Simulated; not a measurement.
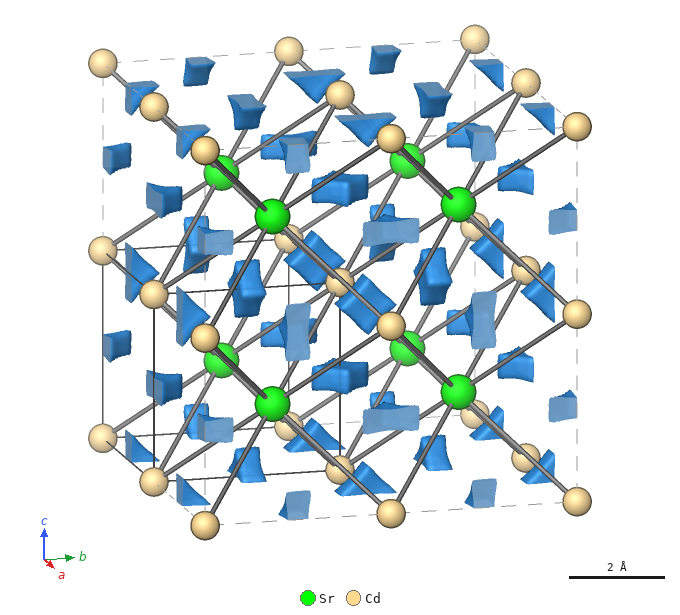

The blue surface encloses the points that the centre of a probe sphere of radius 0.30 Å can occupy in SrCd in space group Pm-3m, computed on a grid of about 0.11 Å (2×2×2 cells shown, view slightly off an axis; pale faces close the region where the box cuts it).

Hard-sphere model; metallic radii: Sr 2.15 Å, Cd 1.51 Å.

The cell is taken from the geometry relaxed with the program, DFT PBE, scalar-relativistic, plane waves, PAW.

```
Sr Cd
1.0
     4.07036    0.00000    0.00000
     0.00000    4.07036    0.00000
     0.00000    0.00000    4.07036
Sr Cd
1 1
Direct
  0.50000 0.50000 0.50000
  0.00000 0.00000 0.00000
```

Question: Is the space open to the probe made of pockets or channels?

Answer: They are isolated pockets that do not connect across cells.

Question: What share of the cell can the probe's centre reach?

Answer: About 1.9 % of the volume (1.3 Å³ of 67.4 Å³).

Question: Give the largest included and the largest free sphere.

Answer: The largest sphere that fits anywhere has a diameter of 1.09 Å; the largest that can travel through the crystal, about 0.4 Å.

Question: How does the connectivity change as the probe shrinks?

Answer: Below a radius of about 0.20 Å the space forms a three-dimensional network. These are grid estimates, good to about 0.05 Å.

Cost: the PBE cell relaxation behind this (2 atoms in its input) took 24 s of wall time on one thread of Intel Xeon Platinum 8488C (Sapphire Rapids), with a peak memory of 0.49 GiB. Launch command: `dft run input.yaml --threads 1 --pin off --max-ram 2048MiB --backend cpu --events-out ev --progress --plain --runs-dir out`. The host was shared, and the program was a development build.
